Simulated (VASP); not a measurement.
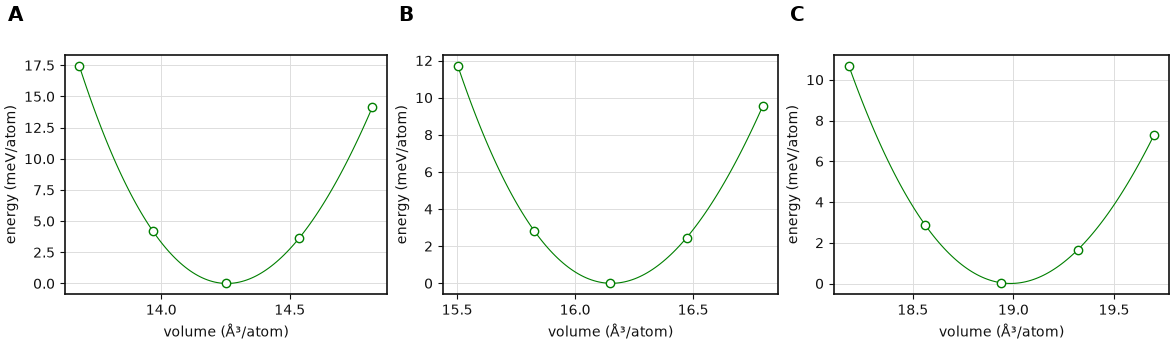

Each panel shows the energy against volume for one of these solids: Ag, Im-3m (No. 229); PbO, P4/nmm (No. 129); Pd, Im-3m (No. 229).

Calculation (VASP 6.6.1): plane-wave DFT, no spin polarisation; energies at scaled volumes of the given cell, shape and fractions fixed, counted from the fit's minimum, third-order Birch-Murnaghan fit. Level: LDA.

> Which panel belongs to which solid?

A is Pd (energy from 0.00 meV/atom to 17.43 meV/atom, V0 14.26 Å³/atom, B0 220 GPa); B is Ag (energy from −0.01 meV/atom to 11.69 meV/atom, V0 16.15 Å³/atom, B0 131 GPa); C is PbO (energy from 0.03 meV/atom to 10.67 meV/atom, V0 18.99 Å³/atom, B0 93.1 GPa).

For PbO, limits of the calculation: spin-orbit coupling left out, heavy elements; the atomic fractions, and in a volume scan the shape, are frozen while scaling, which makes layered, chain and framework solids too stiff.

Time and hardware: 18 timed runs behind this (LDA equation of state) took 3.2 s to 2.3 min of wall time each (median 3.8 s), on 1 to 2 MPI ranks of Intel Xeon Platinum 8375C (Ice Lake). Launch command of the longest: `mpirun -np 2 vasp_std > vasp.out`. The hosts were shared with other jobs, which can slow a run.
